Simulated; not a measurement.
A structure file:

```yaml
crystal:
  lattice:
    - [5.67266, 0.00000, 0.00000]
    - [0.00000, 5.67266, 0.00000]
    - [0.00000, 0.00000, 5.67266]
  atoms:
    - { symbol: Si, position: [0.00000, 0.00000, 0.00000] }
    - { symbol: F, position: [0.83951, 0.16049, 0.83951] }
    - { symbol: F, position: [0.16049, 0.16049, 0.16049] }
    - { symbol: F, position: [0.33951, 0.33951, 0.66049] }
    - { symbol: F, position: [0.16049, 0.83951, 0.83951] }
    - { symbol: Si, position: [0.50000, 0.50000, 0.50000] }
    - { symbol: F, position: [0.33951, 0.66049, 0.33951] }
    - { symbol: F, position: [0.66049, 0.66049, 0.66049] }
    - { symbol: F, position: [0.83951, 0.83951, 0.16049] }
    - { symbol: F, position: [0.66049, 0.33951, 0.33951] }
```

> Interpret the file: composition, symmetry and coordination.

Chemical formula SiF4. The lattice is body-centred cubic and the space group I-43m (No. 217). Counting shared atoms by their share gives 2 Si, 8 F, or 10 atoms. The polyhedra are SiF4 tetrahedra; they share no atoms with one another. Si bonds to four F in a tetrahedral arrangement at 1.58 Å. F is coordinated by one Si at 1.58 Å. The bonds build separate SiF4 groups.

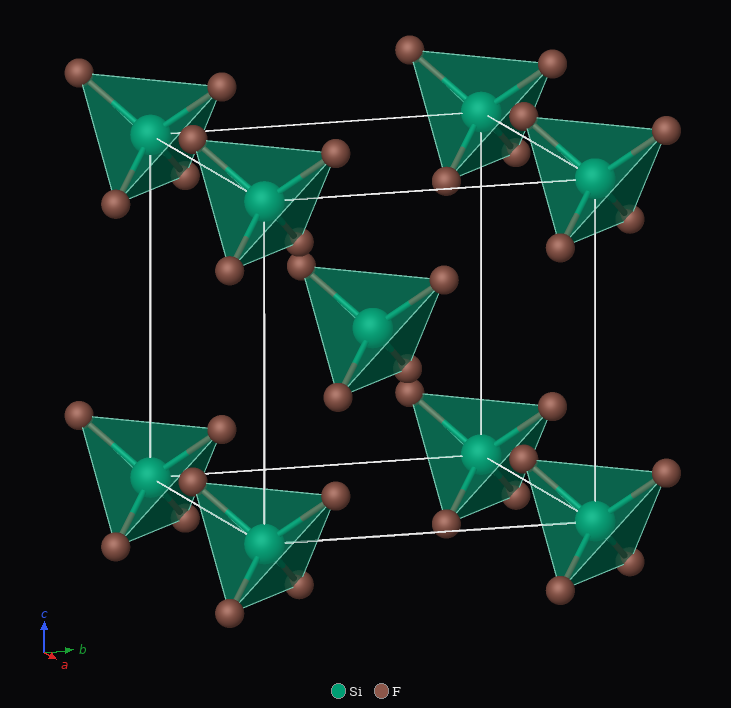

A polyhedral rendering, viewed slightly off an axis. One conventional unit cell is framed, with atoms on its boundary repeated. Some neighbours outside the box are added. Colours: silicon teal, fluorine brown.

Its origin is a structure listed in the Materials Project. Later steps of the study changed the cell or its atoms. It went into a calculation with the program.

Run time: the run behind this (10 atoms in its input, 3 SCF iterations) took 28 s of wall time on one thread of Arm Neoverse V2, with a peak memory of 0.36 GiB. Command: `dft run input.yaml --threads 1 --pin off --max-ram 2560MiB --backend cpu --events-out ev --progress --plain --runs-dir out`. The host was shared with other jobs. The program was a development build.
